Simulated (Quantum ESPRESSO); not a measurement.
# Al: geometry relaxation

The run: geometry relaxation of Al (P-1, 2 atoms in the cell). Method and program: Kohn-Sham DFT of a periodic cell, SOGGA, unnamed-code NC SR PBE, no spin polarisation (Quantum ESPRESSO 7.5).

The structure derives from a Materials Project entry.

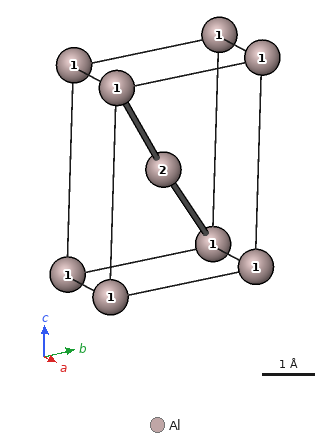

*The input geometry (ball-and-stick view of the cell of the calculation, set on other vectors, seen slightly off an axis; atoms are numbered from 1 in the order of the input). An atom can appear more than once, as a periodic image.*

Near neighbours in the periodic cell (some may lie outside the picture): Al has 2 Al at 2.44 to 2.49 Å.

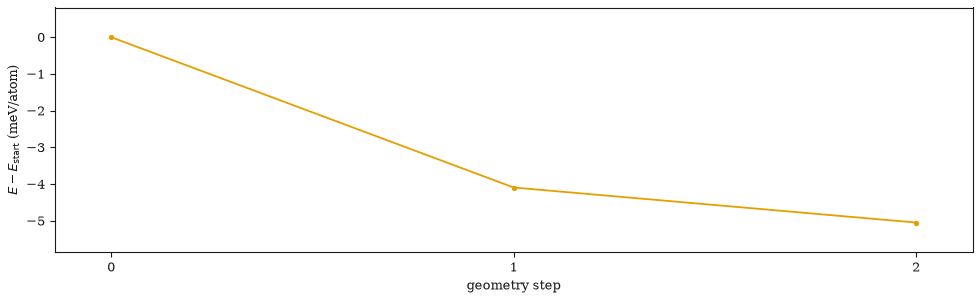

*Progress of the relaxation, step by step (steps are counted from 0).*

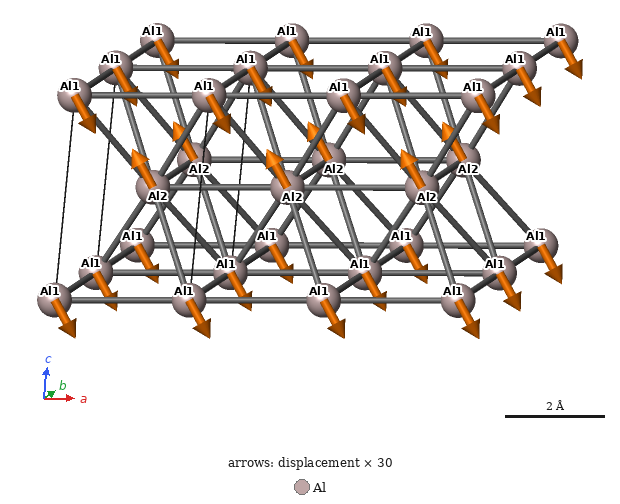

*The starting structure with the displacements as orange arrows, magnified 30 times (ball-and-stick view of the cell of the calculation, set on other vectors, repeated 3 × 2 × 1, seen at an oblique angle).*

The energy falls by 5.0 meV per atom in 2 geometry steps. The largest force component goes from 0.35 to 0.0056 eV/Å. The largest moves, 0.030 Å, are those of Al1 and Al2. The cell doesn't change. Among the contacts that change: Al1–Al2 2.742 → 2.794 Å. The space group stays P-1 (No. 2). (Atoms are counted from 1 in the order of the input.)

The input that produced these results follows, with the program's output.

**The input**
```python
import numpy as np
from ase.calculators.espresso import Espresso, EspressoProfile
from ase.io import read

atoms = read('Al.xyz')

input_data = {
    'control': {'calculation': 'scf', 'prefix': 'pwscf', 'outdir': './tmp', 'tprnfor': True, 'tstress': True, 'disk_io': 'low'},
    'system': {'ecutwfc': 40.0, 'nbnd': 8, 'input_dft': 'XC-000I-000I-150L-130L-000I-000I', 'occupations': 'smearing', 'smearing': 'mv', 'degauss': 0.00734986},
    'electrons': {'conv_thr': 4e-10, 'electron_maxstep': 120, 'mixing_beta': 0.5},
}
pseudopotentials = {'Al': 'Al.upf'}
profile = EspressoProfile(command='pw.x', pseudo_dir='pseudo')
dft = Espresso(profile=profile, input_data=input_data, pseudopotentials=pseudopotentials, kpts=(10, 10, 7), koffset=(0, 0, 0))
atoms.calc = dft

from ase.optimize import BFGSLineSearch
done = BFGSLineSearch(atoms, trajectory='opt.traj').run(fmax=0.02, steps=30)
print('converged', done)
print(f'energy {atoms.get_potential_energy():.8f} eV')
print('forces (eV/A)')
print(np.round(atoms.get_forces(), 6))
print('stress (eV/A^3, Voigt)')
print(np.round(atoms.get_stress(), 8))
print(f'Fermi level {dft.get_fermi_level():.4f} eV')
```

**File Al.xyz**
```
2
Lattice="-1.4063174600 1.8857434000 1.6638188300 1.5025265500 -1.6837595700 1.5580441000 2.6055416700 3.2662006400 0.2981929100" Properties=species:S:1:pos:R:3 pbc="T T T"
Al     0.0163249048      0.0270950386      0.0198075783
Al     1.3345504752      1.7069971964      1.7402203417
```

Command:
```bash
OMP_NUM_THREADS=1 python run.py
```

**Output**
```
Step[ FC]          Energy          fmax
BFGSLineSearch:    0[  0]     -328.176741       0.4548
BFGSLineSearch:    1[  2]     -328.184928       0.0952
BFGSLineSearch:    2[  4]     -328.186837       0.0056
converged True
energy -328.18683682 eV
forces (eV/A)
[[-0.000562 -0.005584  0.000593]
 [ 0.000562  0.005584 -0.000593]]
stress (eV/A^3, Voigt)
[-0.0685625  -0.10280427 -0.05737751  0.06213448  0.04881201 -0.05648138]
Fermi level 8.7417 eV
```

**Trajectory as extended XYZ (Å, eV, eV/Å), 3 frames, from step=0 to step=2**
```
2
Lattice="-1.4063 1.8857 1.6638 1.5025 -1.6838 1.5580 2.6055 3.2662 0.2982" Properties=species:S:1:pos:R:3:forces:R:3 step=0 energy=-328.17674
Al    0.0163    0.0271    0.0198   -0.3455  -0.2663   0.1286
Al    1.3345    1.7070    1.7402    0.3455   0.2663  -0.1286
2
Lattice="-1.4063 1.8857 1.6638 1.5025 -1.6838 1.5580 2.6055 3.2662 0.2982" Properties=species:S:1:pos:R:3:forces:R:3 step=1 energy=-328.18493
Al    0.0026    0.0165    0.0249   -0.0408   0.0130  -0.0851
Al    1.3483    1.7176    1.7351    0.0408  -0.0130   0.0851
2
Lattice="-1.4063 1.8857 1.6638 1.5025 -1.6838 1.5580 2.6055 3.2662 0.2982" Properties=species:S:1:pos:R:3:forces:R:3 step=2 energy=-328.18684
Al   -0.0093    0.0167    0.0081   -0.0006  -0.0056   0.0006
Al    1.3602    1.7174    1.7519    0.0006   0.0056  -0.0006
```

**Key numbers**

| quantity | value |
| --- | --- |
| outcome | converged |
| space group (tolerance 0.01 Å) | P-1 (2) |
| electrons treated | 6 |
| free energy | −328.1869 eV |
| Fermi energy | 8.742 eV |
| gap on the k-point mesh | none (metallic) |
| pressure | 12.22 GPa |
| final volume | 30.14 Å³ |
| largest force (length of the vector) at the end | 0.006 eV/Å |
| final cell | a = 2.881 Å, b = 2.742 Å, c = 4.189 Å, α = 95.60°, β = 75.65°, γ = 109.95° |
| hardware | 1 thread of Intel Xeon (Sapphire Rapids), 16 GiB of memory available, shared host |
| wall time | 1.9 min |
| peak memory | 0.08 GiB |

**Notes**

Further notes kept with the run: potentials made for another functional; SOGGA exchange with the correlation of PBE. Points of doubt noted for this run: potentials made for another functional; sogga exchange with the correlation of pbe. The cell is under a pressure of 12.2 GPa at this level, so it is not at its volume of zero pressure.
